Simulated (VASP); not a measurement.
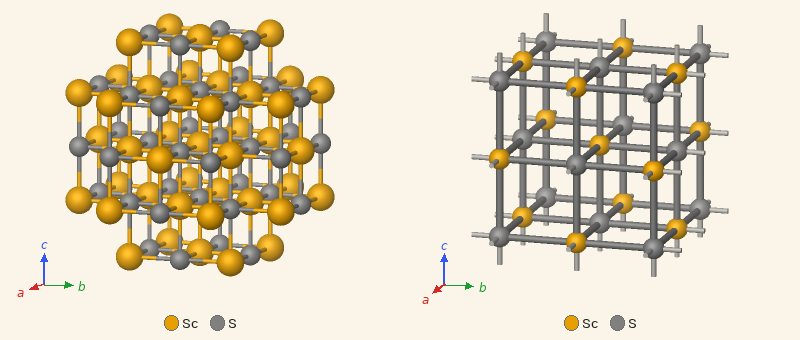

Left: the structure. Right: its underlying net. Nodes are coloured by element. Short stubs are edges that leave the cut-out.

The compound is ScS (space group Fm-3m, No. 225), taken as an entry of the Crystallography Open Database, as set up for an electronic-structure calculation.

Bonds are taken as S–Sc below 2.9 Å. Atoms with one bond or none are removed and atoms with two bonds are replaced by edges, until no such atom is left.

The result is a uninodal 6-connected, three-periodic net: Sc and S are 6-connected nodes. It is the pcu net, known from NaCl, ReO3 and the B-X framework of perovskite. It is a single net, without interpenetration.

```tsv
node	links	point symbol	coordination sequence
Sc and S	6	4^12.6^3	6 18 38 66 102 146 198 258
```

Run time: the PBE single point behind this (2 atoms in its input) took 15 s of wall time on one MPI rank of Intel Xeon Platinum 8488C (Sapphire Rapids). Launch command: `mpirun -np 1 vasp_std > vasp.out`. The host was shared, so the time is rough.
